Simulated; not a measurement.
WO₃ (space group Pbcn, No. 60): coordinates from a relaxation with DFT PBE, scalar-relativistic, plane waves, PAW.

```yaml
crystal:
  lattice:
    - [7.66048, 0.00000, 0.00000]
    - [0.00000, 7.79615, 0.00000]
    - [0.00000, 0.00000, 7.63929]
  atoms:
    - { symbol: W, position: [0.73052, 0.27612, 0.48193] }
    - { symbol: W, position: [0.76948, 0.22388, 0.98193] }
    - { symbol: W, position: [0.26948, 0.72388, 0.51807] }
    - { symbol: W, position: [0.23052, 0.77612, 0.01807] }
    - { symbol: W, position: [0.76948, 0.77612, 0.48193] }
    - { symbol: W, position: [0.73052, 0.72388, 0.98193] }
    - { symbol: W, position: [0.23052, 0.22388, 0.51807] }
    - { symbol: W, position: [0.26948, 0.27612, 0.01807] }
    - { symbol: O, position: [0.99715, 0.24541, 0.48807] }
    - { symbol: O, position: [0.50285, 0.25459, 0.98807] }
    - { symbol: O, position: [0.00285, 0.75459, 0.51193] }
    - { symbol: O, position: [0.49715, 0.74541, 0.01193] }
    - { symbol: O, position: [0.00285, 0.24541, 0.01193] }
    - { symbol: O, position: [0.49715, 0.25459, 0.51193] }
    - { symbol: O, position: [0.99715, 0.75459, 0.98807] }
    - { symbol: O, position: [0.50285, 0.74541, 0.48807] }
    - { symbol: O, position: [0.73636, 0.25226, 0.24554] }
    - { symbol: O, position: [0.76364, 0.24774, 0.74554] }
    - { symbol: O, position: [0.26364, 0.74774, 0.75446] }
    - { symbol: O, position: [0.23636, 0.75226, 0.25446] }
    - { symbol: O, position: [0.76364, 0.75226, 0.24554] }
    - { symbol: O, position: [0.73636, 0.74774, 0.74554] }
    - { symbol: O, position: [0.23636, 0.24774, 0.75446] }
    - { symbol: O, position: [0.26364, 0.25226, 0.25446] }
    - { symbol: O, position: [0.24862, 0.49643, 0.50439] }
    - { symbol: O, position: [0.75138, 0.49643, 0.99561] }
    - { symbol: O, position: [0.25138, 0.99643, 0.50439] }
    - { symbol: O, position: [0.24862, 0.50357, 0.00439] }
    - { symbol: O, position: [0.74862, 0.99643, 0.99561] }
    - { symbol: O, position: [0.75138, 0.50357, 0.49561] }
    - { symbol: O, position: [0.25138, 0.00357, 0.00439] }
    - { symbol: O, position: [0.74862, 0.00357, 0.49561] }
```

Bonds are taken as O–W below 2.4 Å; no other contact counts. Simplification: prune 0- and 1-connected atoms, fold 2-connected ones into links.

What net does this leave?

The result is a uninodal 6-connected, three-periodic net: W is a 6-connected node. O becomes part of the edges. It is the pcu net, known from NaCl, ReO3 and the B-X framework of perovskite. It is a single net, without interpenetration.

```
node  links  point symbol       coordination sequence
   W      6      4^12.6^3  6 18 38 66 102 146 198 258
```

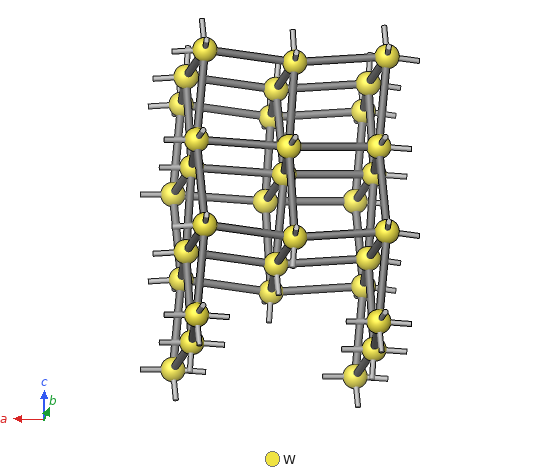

Nodes are coloured by topological kind. Short stubs are edges that leave the cut-out.

Run time: the PBE cell relaxation behind this (32 atoms in its input) took 20 min (wall time) on one thread of Intel Xeon Platinum 8375C (Ice Lake), with a peak memory of 1.6 GiB. Command: `dft run input.yaml --threads 1 --pin off --max-ram 2560MiB --backend cpu --events-out ev --progress --plain --runs-dir out`. The host was shared, so the time is rough. The program was a development build.
